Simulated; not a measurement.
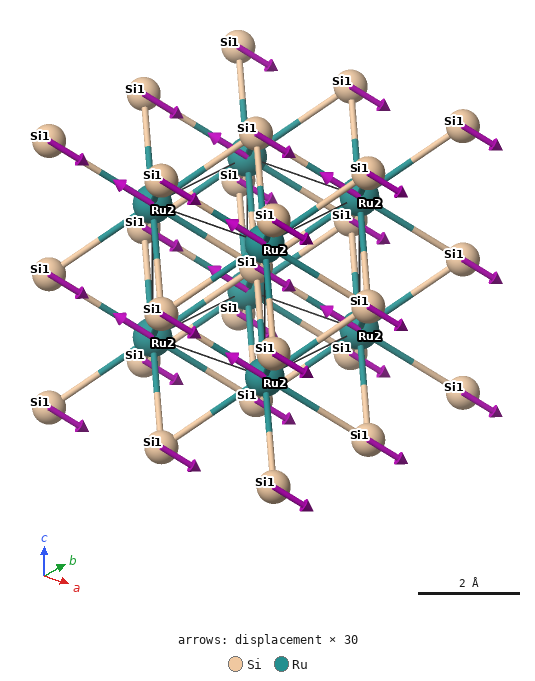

A symmetric starting cell of SiRu. The purple arrows show how the atoms are displaced (without the part that the change of the cell carries along), magnified 30 times. Besides, the cell is strained by +8.5 % along [1 1 −1] and −9.5 % across it (volume −11.1 %). A ball-and-stick model of the cell of the calculation, seen from a free direction.

Computed with DFT PBEsol, scalar-relativistic, plane waves, PAW. Settings: plane-wave cutoff 420 eV; k-point mesh 15 × 15 × 15; occupations gaussian; smearing width 0.1 eV; no spin polarisation.

> Describe the displacements and the computed response.

Atoms are displaced by 0.03 Å relative to the cell: Ru2 0.03 Å along [−1 −1 1], Si1 0.03 Å along [1 1 −1]. No relaxation follows. The starting cell wasn't computed here and needn't be at equilibrium, so the pressure needn't be due to the change alone. The pressure is 50.5 GPa (not all of it need come from the change, since the unchanged cell can be under pressure at this level too). The principal stresses (compression positive) are 20.1 GPa along [1 1 −1] and 65.8 GPa across it. The largest forces, 0.1 eV/Å, act on Si1 and Ru2; on Si1 it points along [−1 −1 1]. The forces point straight back along the displacements (cosine −1.00). Among the bonded contacts that change: Ru–Si 2.525 → 2.316 to 2.805 Å. The space group (tolerance 0.01 Å) goes from Pm-3m (No. 221) to R3m (No. 160).

Time and hardware: the PBEsol single point behind this (2 atoms in its input) took 19 s (wall time) on one thread (processor not recorded). Command: `dft run input.yaml --threads 1 --pin off --max-ram 1331MiB --backend cpu --events-out ev --progress --plain --runs-dir out`. The program was a development build.
